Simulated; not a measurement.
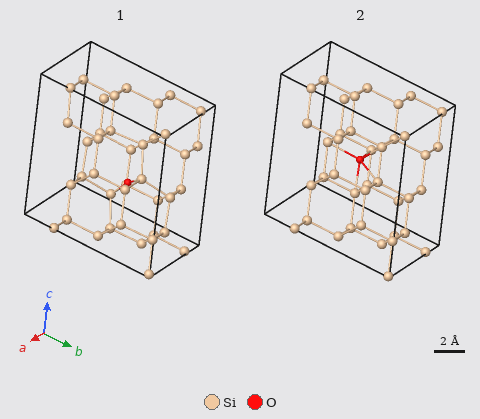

Two geometries of a defect cell of composition Si$_{32}$O, drawn at one scale. One is the start of a relaxation, the other its converged end. The picture is a ball-and-stick view of the cell of the calculation (origin shifted), seen slightly off an axis.

Level of theory: DFT PBE, scalar-relativistic, plane waves, PAW. (plane-wave cutoff 420 eV; k-point mesh 2 × 2 × 2; occupations gaussian; smearing width 0.02 eV; mesh shifted by (0.5, 0.5, 0.5); no spin polarisation; atoms relaxed in a fixed cell; force threshold 0.02 eV/Å; at most 60 steps)

**Which geometry has the lower energy?**

Structure 1 is the relaxed one. Case: O interstitial, charge +0, atoms relaxed. The atom that moves furthest is the O atom (1.76 Å along [1 1 −1]). By element the largest moves are O 1.76 Å, Si 0.43 Å. The cell stays as it was. Near-neighbour distances that change, for instance: O–Si 2.469 → 3.866 Å, O–Si 2.430 → 3.655 Å, O–Si 2.600 → 1.632 Å, Si–Si 2.369 → 3.188 Å. Among the angles between lasting bonds that change: Si–Si–Si 109.5° → 99.5°, Si–Si–Si 109.5° → 101.1°, Si–Si–Si 109.5° → 117.2°. The energy falls by 4.131 eV per cell of the calculation in 15 geometry steps. Largest force component: 0.78 eV/Å at the start, 0.0052 eV/Å at the end.

The PBE relaxation behind this (33 atoms in its input) took 1.9 min (wall time) on 8 threads of Intel Xeon Platinum 8259CL (Skylake/Cascade Lake), with a peak memory of 1.7 GiB. Command: `dft run input.yaml --threads 8 --pin off --max-ram 20480MiB --backend cpu --events-out ev --progress --plain --runs-dir out`. The host was shared with other jobs. The program was a development build.
